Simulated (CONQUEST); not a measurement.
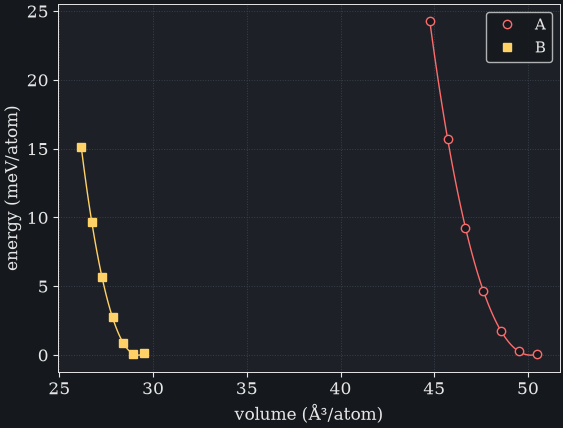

The figure compares two calculations of the energy against volume, each curve from its own zero. The first is for CsH, space group Pm-3m (No. 221).

The cell holds 2 atoms.

Calculation (CONQUEST 1.3): DFT in numerical atomic orbitals with pseudopotentials, no spin polarisation; energies at scaled volumes of the given cell, shape and fractions fixed, counted from the fit's minimum, third-order Birch-Murnaghan fit. Level: PBE.

- k mesh: 7×7×7
- occupations: Fermi–Dirac
- smearing width: 0.05 eV
- potentials: PseudoDojo NC PBE
- program settings: basis DZP, grid points 36,36,36

In the second, H is replaced by I on all its sites, which gives CsI in the same structure. The second calculation uses k mesh 6×6×6.

Which of A and B is the second calculation, and what did the change do?

Answer. A. The equilibrium volume rises from 29.20 to 50.15 Å³/atom (+72 %) and the bulk modulus falls from 12.8 to 10.5 GPa (−18 %).

V0 and the bulk modulus come from third-order Birch–Murnaghan fits.

Cost: of two timed runs behind this (PBE equation of state), the shorter took 3.6 min of wall time and the longer 6 min, on one thread of AMD EPYC 9R45 (Zen 5) or Intel Xeon Platinum 8488C (Sapphire Rapids). The hosts were shared with other jobs.
